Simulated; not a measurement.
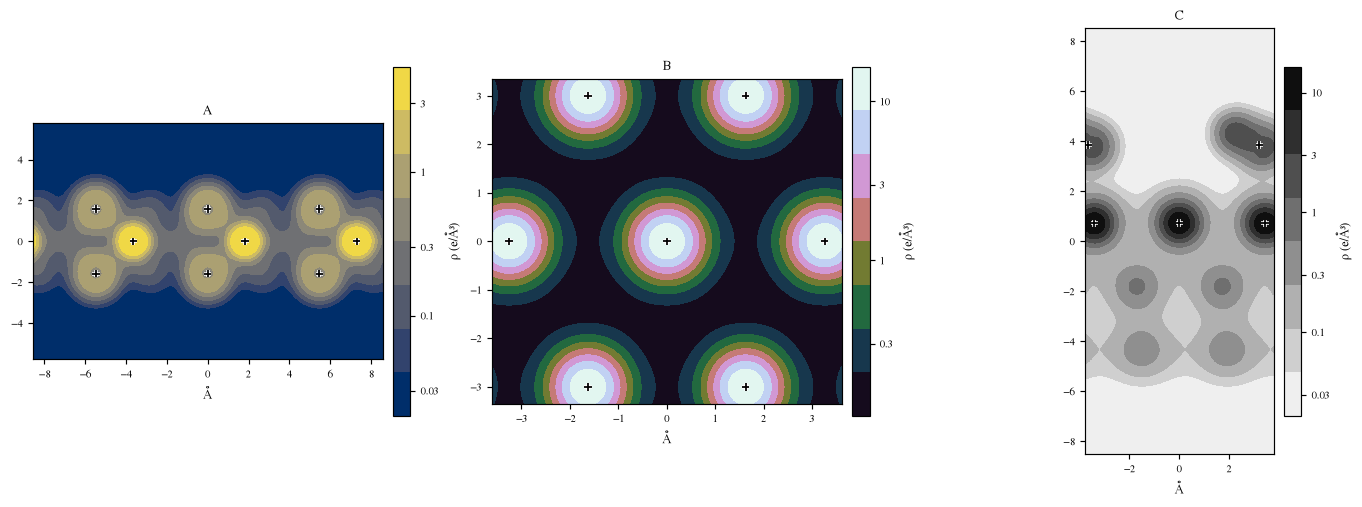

The valence pseudo-density of 3 systems, each on a plane through atoms (crosses mark nuclei in the plane).

Method: DFT PBE+D3(BJ), scalar-relativistic, plane waves, PAW.

System 1: WS2 (slab), the (110) plane of the calculation cell, a cut from vacuum to vacuum. 

```
CELL_PARAMETERS angstrom
9.47161 0.00000 0.00000
-4.73580 8.20265 0.00000
0.00000 0.00000 26.87977
ATOMIC_POSITIONS crystal
S 0.44444 0.22222 0.29762
S 0.44444 0.55556 0.29762
S 0.44444 0.88889 0.29762
S 0.77778 0.22222 0.29762
S 0.77778 0.55556 0.29762
S 0.77778 0.88889 0.29762
S 0.11111 0.22222 0.29762
S 0.11111 0.55556 0.29762
S 0.11111 0.88889 0.29762
W 0.22220 0.11112 0.35629
W 0.22222 0.44437 0.35623
W 0.22225 0.77776 0.35634
W 0.55554 0.11111 0.35631
W 0.55545 0.44450 0.35635
W 0.55551 0.77769 0.35632
W 0.88880 0.11104 0.35625
W 0.88897 0.44435 0.35623
W 0.88894 0.77786 0.35628
S 0.44434 0.22222 0.41505
S 0.44381 0.55544 0.41490
S 0.44466 0.88893 0.41498
S 0.77786 0.22226 0.41500
S 0.77829 0.55563 0.41483
S 0.77780 0.88889 0.41502
S 0.11094 0.22232 0.41473
S 0.11108 0.55505 0.41484
S 0.11107 0.88896 0.41502
```

System 2: Sn12CO (slab), the (11̄0) plane of the calculation cell, a cut from vacuum to vacuum. 

```cif
data_structure
_symmetry_space_group_name_H-M 'P 1'
_symmetry_Int_Tables_number 1
_cell_length_a 6.5133
_cell_length_b 6.8363
_cell_length_c 23.4745
_cell_angle_alpha 90.000
_cell_angle_beta 90.000
_cell_angle_gamma 118.449
_cell_volume 919.02
loop_
_atom_site_label
_atom_site_type_symbol
_atom_site_fract_x
_atom_site_fract_y
_atom_site_fract_z
_atom_site_occupancy
Sn1 Sn 0.14677 0.29355 0.34080 1
Sn2 Sn 0.14677 0.79355 0.34080 1
Sn3 Sn 0.64677 0.29355 0.34080 1
Sn4 Sn 0.64677 0.79355 0.34080 1
Sn5 Sn 0.30805 0.61536 0.44790 1
Sn6 Sn 0.30738 0.11471 0.44863 1
Sn7 Sn 0.80751 0.61524 0.44793 1
Sn8 Sn 0.80777 0.11552 0.44799 1
Sn9 Sn 0.46848 0.93589 0.55578 1
Sn10 Sn 0.46833 0.43646 0.55603 1
Sn11 Sn 0.96744 0.93604 0.55580 1
Sn12 Sn 0.96971 0.43897 0.55513 1
C1 C 0.94403 0.39774 0.68840 1
O1 O 0.84604 0.22531 0.70830 1
```

System 3: Sn, the (101̄) plane of the conventional cell. Space group I4/mmm.

```
Sn
1.0
     3.25664    0.00000    0.00000
     0.00000    3.25664    0.00000
     0.00000    0.00000    5.05209
Sn
2
Direct
  0.00000 0.00000 0.00000
  0.50000 0.50000 0.50000
```

Q: Which map belongs to which system?

A: Panel A is system 1, WS2: the plane holds S and W. W–S (2.41 Å): ρ at the midpoint is about 0.63 e/Å³. Panel B is system 3, Sn: the plane holds Sn. Sn–Sn (3.26 Å): ρ is about 0.17 e/Å³ halfway. Panel C is system 2, Sn12CO: the plane holds Sn and C. Sn–C (3.14 Å): ρ is about 0.11 e/Å³ halfway.

Wall time of the runs: PBE+D3(BJ) cell relaxation, 2.8 s on 4 threads of AMD EPYC 9R14 (Zen 4); PBE+D3(BJ) single point (27 atoms), 16 s on 4 threads of Intel Xeon 6975P-C (Granite Rapids); PBE+D3(BJ) relaxation (14 atoms), 71 s on 4 threads of Intel Xeon 6975P-C (Granite Rapids). Launch command of the longest: `dft run input.yaml --threads 4 --pin off --max-ram 10240MiB --backend cpu --events-out ev --progress --plain --runs-dir out`. This isn't a like-for-like benchmark. The hosts were shared with other jobs. The program was a development build.
